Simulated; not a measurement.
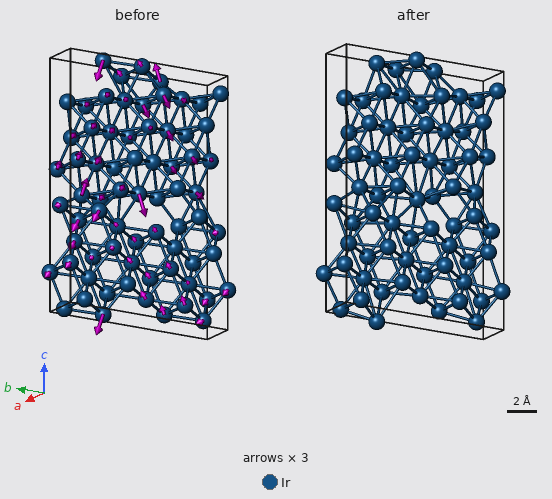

The structure of an interface cell of composition Ir before (left) and after (right) a relaxation, at one scale. The purple arrows give the displacements (the part carried along by the change of the cell is left out), 3 times their true length.

The picture is a ball-and-stick view of the cell of the calculation (origin shifted), seen from a free direction.

Case: symmetric tilt boundary Sigma 11 (3 3 2), mirror on a plane, shift [0, 0.5].

Theory: DFT PBE, scalar-relativistic, plane waves, PAW.

Input
```yaml
crystal:
  lattice:
    - [2.7369706249, 0.0, 0.0]
    - [0.0, 12.837530153, 0.0]
    - [0.0, 0.0, 18.4550092498]
  atoms:
    - { symbol: Ir, position: [0.0, 0.0, 0.0] }
    - { symbol: Ir, position: [0.0, 0.2727272727, 0.0894312955] }
    - { symbol: Ir, position: [1.0, 0.5454545455, 0.1788625911] }
    - { symbol: Ir, position: [1.0, 0.8181818182, 0.2682938866] }
    - { symbol: Ir, position: [1.0, 0.0909090909, 0.3577251821] }
    - { symbol: Ir, position: [1.0, 0.3636363636, 0.4471564777] }
    - { symbol: Ir, position: [0.5, 0.8181818182, 0.0223578239] }
    - { symbol: Ir, position: [0.5, 0.0909090909, 0.1117891194] }
    - { symbol: Ir, position: [0.5, 0.3636363636, 0.201220415] }
    - { symbol: Ir, position: [0.5, 0.6363636364, 0.2906517105] }
    - { symbol: Ir, position: [0.5, 0.9090909091, 0.380083006] }
    - { symbol: Ir, position: [0.5, 0.1818181818, 0.4695143016] }
    - { symbol: Ir, position: [0.5, 0.4545454545, 0.0670734717] }
    - { symbol: Ir, position: [0.5, 0.7272727273, 0.1565047672] }
    - { symbol: Ir, position: [0.5, 0.0, 0.2459360627] }
    - { symbol: Ir, position: [0.5, 0.2727272727, 0.3353673583] }
    - { symbol: Ir, position: [0.5, 0.5454545455, 0.4247986538] }
    - { symbol: Ir, position: [0.0, 0.6363636364, 0.0447156478] }
    - { symbol: Ir, position: [1.0, 0.9090909091, 0.1341469433] }
    - { symbol: Ir, position: [1.0, 0.1818181818, 0.2235782388] }
    - { symbol: Ir, position: [1.0, 0.4545454545, 0.3130095344] }
    - { symbol: Ir, position: [1.0, 0.7272727273, 0.4024408299] }
    - { symbol: Ir, position: [0.0, 0.7727272727, 0.9024408299] }
    - { symbol: Ir, position: [0.0, 0.0454545455, 0.8130095344] }
    - { symbol: Ir, position: [0.0, 0.3181818182, 0.7235782388] }
    - { symbol: Ir, position: [1.0, 0.5909090909, 0.6341469433] }
    - { symbol: Ir, position: [1.0, 0.8636363636, 0.5447156478] }
    - { symbol: Ir, position: [0.5, 0.3181818182, 0.9695143016] }
    - { symbol: Ir, position: [0.5, 0.5909090909, 0.880083006] }
    - { symbol: Ir, position: [0.5, 0.8636363636, 0.7906517105] }
    - { symbol: Ir, position: [0.5, 0.1363636364, 0.701220415] }
    - { symbol: Ir, position: [0.5, 0.4090909091, 0.6117891194] }
    - { symbol: Ir, position: [0.5, 0.6818181818, 0.5223578239] }
    - { symbol: Ir, position: [0.5, 0.9545454545, 0.9247986538] }
    - { symbol: Ir, position: [0.5, 0.2272727273, 0.8353673583] }
    - { symbol: Ir, position: [0.5, 0.5, 0.7459360627] }
    - { symbol: Ir, position: [0.5, 0.7727272727, 0.6565047672] }
    - { symbol: Ir, position: [0.5, 0.0454545455, 0.5670734717] }
    - { symbol: Ir, position: [0.0, 0.1363636364, 0.9471564777] }
    - { symbol: Ir, position: [1.0, 0.4090909091, 0.8577251821] }
    - { symbol: Ir, position: [1.0, 0.6818181818, 0.7682938866] }
    - { symbol: Ir, position: [1.0, 0.9545454545, 0.6788625911] }
    - { symbol: Ir, position: [1.0, 0.2272727273, 0.5894312955] }
    - { symbol: Ir, position: [1.0, 0.5, 0.5] }
basis:
  ecutwfc: 420
kpoints:
  mp_grid: { grid: [12, 4, 2] }
hamiltonian:
  xc: pbe
scf:
  occupations: { method: gaussian, width: 0.1 }
output:
  forces: true
  stress: true
  eigenvalues: true
relax:
  adjacent_minimum: "off"
  f_tol: 0.02
  max_steps: 60
  cell: { fix: [a, b, alpha, beta, gamma], stress_tol: 0.1 }
```

Command:
```bash
dft run input.yaml --threads 4 --pin off --max-ram 11264MiB --backend cpu --events-out ev --progress --plain --runs-dir out
```

Q: Summarise the run.

A: The run was cut off at its time limit before the relaxation converged, so the last structure is only a point on the way. After 8 accepted moves (9 points after the start) the energy has fallen by 22.216 eV per cell of the calculation. The largest force component goes from 32 to 0.033 eV/Å. The pressure goes from 21.22 to −1.41 GPa. The line search rejected the trial step at point 4 of the run, counted from 0. The largest moves relative to the cell, 0.57 Å, are those of Ir18 and Ir27. Ir18 goes along [0 −1 −2]. Cell: a unchanged at 2.737 Å, b unchanged at 12.838 Å, c 18.455 → 18.774 Å (+1.7 %). Volume +1.7 %. Some distances before and after: Ir11–Ir27 3.383 → 2.797 Å, Ir17–Ir33 2.511 → 3.078 Å, Ir17–Ir44 2.035 → 2.590 Å, Ir1–Ir39 2.004 → 2.558 Å. New near contacts form, among them: Ir11–Ir27 (3.38 → 2.80 Å), Ir18–Ir29 (3.38 → 2.80 Å).

Timing: a run of the PBE cell relaxation behind this (44 atoms in its input) was stopped at its time limit after 39 min of wall time on 4 threads of AMD EPYC 9R45 (Zen 5), with a peak memory of 8.5 GiB. The host was shared, so the time is rough. The program was a development build.
